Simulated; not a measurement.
System: SnS, space group Cmcm (No. 63).

Structure:
```xyz
4
Lattice="2.0740 -5.7400 0.0000 2.0740 5.7400 0.0000 0.0000 0.0000 4.1770" Properties=species:S:1:pos:R:3 pbc="T T T"
Sn    2.0740   -4.3624    1.0442
Sn    2.0740    4.3624    3.1327
S     2.0740   -1.7335    1.0442
S     2.0740    1.7335    3.1327
```

Computed with an electronic-structure code: deformation of a crystal at fixed volume, lengths along the axis scaled against those across it, fractional coordinates fixed, by plane-wave density functional theory with PAW datasets, free energies less that of the undisturbed cell, pressure positive in compression; scalar-relativistic. Level: LDA, no spin polarisation.

wave cutoff 420 eV; k mesh 8×8×8; occupations Gaussian; smearing width 0.05 eV; k shift (0, 0, 0) (mesh steps); start as given; path axial; axis direction (0, 0, 1) (Cartesian unit vector).

What does the calculation give for the energy change and pressure against relative axial ratio? The relative axial ratio takes the values 0.80, 0.85, 0.92, 0.96, 1.00, 1.05, 1.10, 1.20, 1.30.

The energy change is 118 meV/atom at relative axial ratio 0.80 and 205 meV/atom at 1.30; the lowest computed point is at relative axial ratio 1.00 (0 meV/atom). The pressure rises from −6.163 GPa at relative axial ratio 0.80 to −2.936 GPa at 1.30.

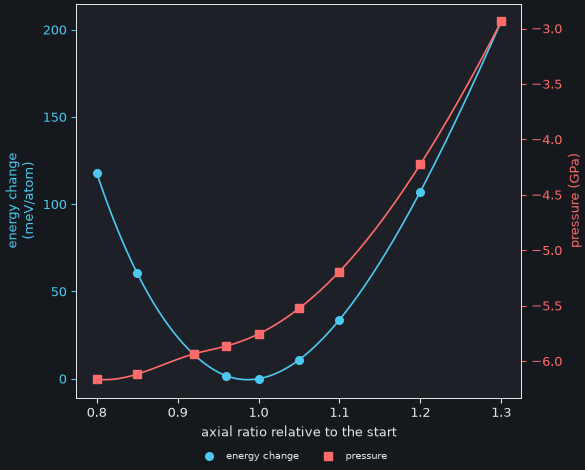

Limits of the calculation: gap closes along the scan on a mesh chosen for the insulator; reference crystal is not relaxed; the atomic fractions, and in a volume scan the shape, are frozen while scaling, which makes layered, chain and framework solids too stiff.

Time and hardware: 9 of the runs behind this (LDA single point; inputs of 4 atoms) took 13 to 24 s of wall time each (median 16 s), on one thread of Intel Xeon at 2.7 GHz. Launch command: `dft run input.yaml --threads 1 --pin off --max-ram 2560MiB --backend cpu --events-out ev --progress --plain --runs-dir out`. The hosts were shared, and the program was a development build.
